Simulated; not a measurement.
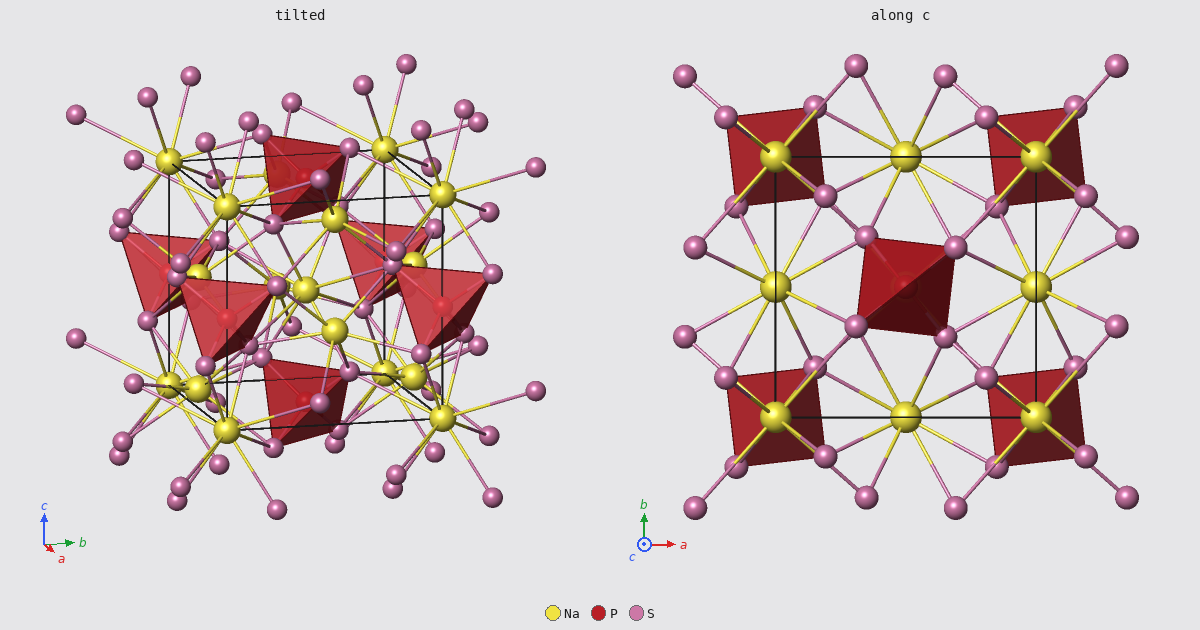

This polyhedral model is shown slightly off an axis and along the c axis. The conventional unit cell is drawn as a box. Some atoms of the next cells are drawn as well.

Na₃PS₄, space group P-42_1c (No. 114), a = 6.929 Å, b = 6.929 Å, c = 7.097 Å, α = 90.00°, β = 90.00°, γ = 90.00°. Provenance: a structure listed in the Materials Project. Earlier steps of the study may have refined or changed the cell and positions. An electronic-structure calculation with the program was run on it.

This one geometry was computed with an electronic-structure code (DFT, plane waves, PAW) at four levels of theory: HSE06, PBE0, PBE and r2SCAN. It was relaxed beforehand with r2SCAN.

Q: How does the band gap change with the level of theory?

A: PBE: a gap of 2.27 eV, direct; r2SCAN: a gap of 2.67 eV, direct; HSE06: a gap of 3.37 eV, direct; PBE0: a gap of 4.10 eV, direct.

Q: Collect the results in a table.

A:
| level | cutoff (eV) | k-mesh of the run's cell | gap (eV) | pressure (GPa) |
| --- | --- | --- | --- | --- |
| HSE06 | 420 | 2×2×2 | 3.37 | 0.1 |
| PBE0 | 420 | 2×2×2 | 4.10 | 0.0 |
| PBE | 420 | 4×4×4 | 2.27 | 1.4 |
| r2SCAN | 500 | 4×4×4 | 2.67 | 0.0 |

Gaps are taken on the k-mesh, the band path or extra points of each run.

Wall times with 16 atoms in the input: r2SCAN single point, 9.1 s; PBE band structure, 11 s; HSE06 single point, 33 s; PBE0 single point, 52 s. They ran on one NVIDIA H100 GPU, with 2 threads of AMD EPYC 7R13 (Zen 3). The times give a sense of scale, and aren't a controlled comparison. The hosts were shared, and the program was a development build.
